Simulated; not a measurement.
Cell and atoms:

```xyz
8
Lattice="3.2937 0.0000 0.0000 0.0000 4.6039 0.0000 0.0000 0.0000 5.2943" Properties=species:S:1:pos:R:3 pbc="T T T"
In    0.0000    3.3430    0.0049
In    1.6469    1.2609    2.6520
H     0.0000    3.7131    2.5321
H     1.6469    0.8909    5.1792
O     0.0000    4.5308    1.9231
O     1.6469    0.0731    4.5702
O     0.0000    2.4017    3.3861
O     1.6469    2.2022    0.7389
```

> Characterise the structure given above.

The formula is InHO2. Space group: Pmn2_1 (No. 31). Lattice: primitive orthorhombic. Atoms per cell: 8 (2 In, 2 H, 4 O). Each In atom has six O in a distorted octahedral arrangement at 2.13 to 2.26 Å around it. About every H there is one O at 1.02 Å. O takes two kinds of site: 2a with three In and one H in a distorted tetrahedral arrangement (2.24 to 2.26 Å to In, 1.02 Å to H); 2a with three In at 2.13 Å. The bonds build a three-dimensional framework.

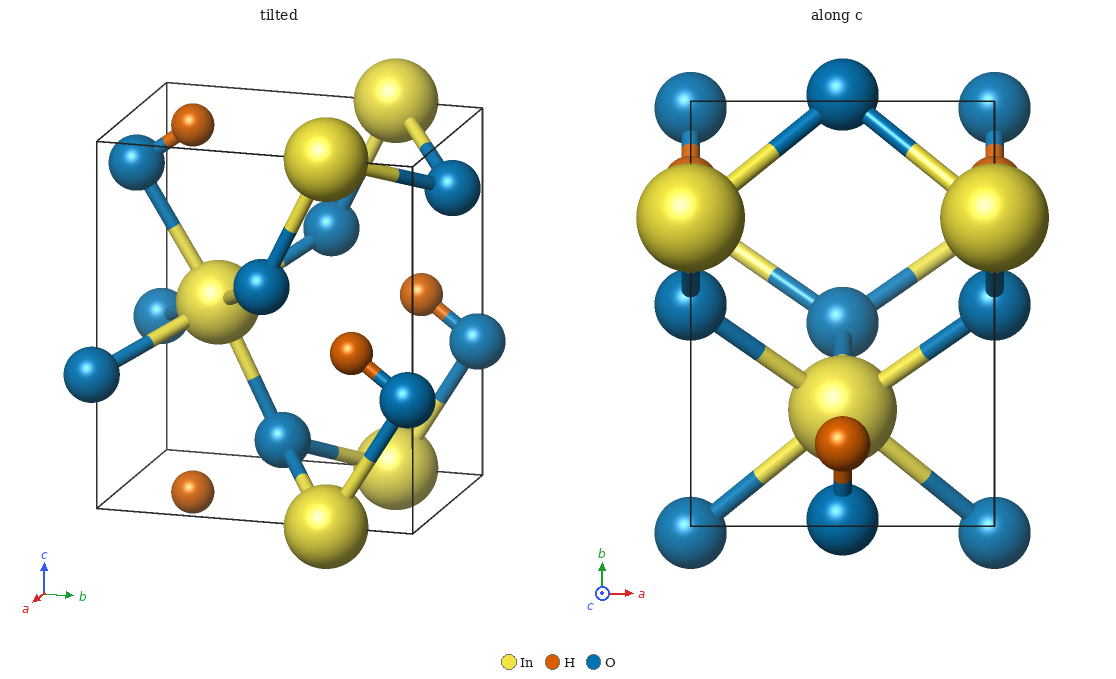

A ball-and-stick rendering, viewed slightly off an axis and along the c axis. The edges of the conventional unit cell are marked. Colours: indium yellow, hydrogen orange, oxygen blue.

The cell started as a structure as deposited in the Crystallography Open Database. Earlier steps of the study may have refined or changed the cell and positions. A calculation with the program used it as input.

At this level of theory the cell isn't at rest (compressed, at 6 GPa), so its distances can differ from those at equilibrium, the more so the softer the solid.

The run behind this (8 atoms in its input) took 1.7 min of wall time on one NVIDIA H100 GPU, with 2 threads of AMD EPYC 7R13 (Zen 3). The host was shared with other jobs. The program was a development build.
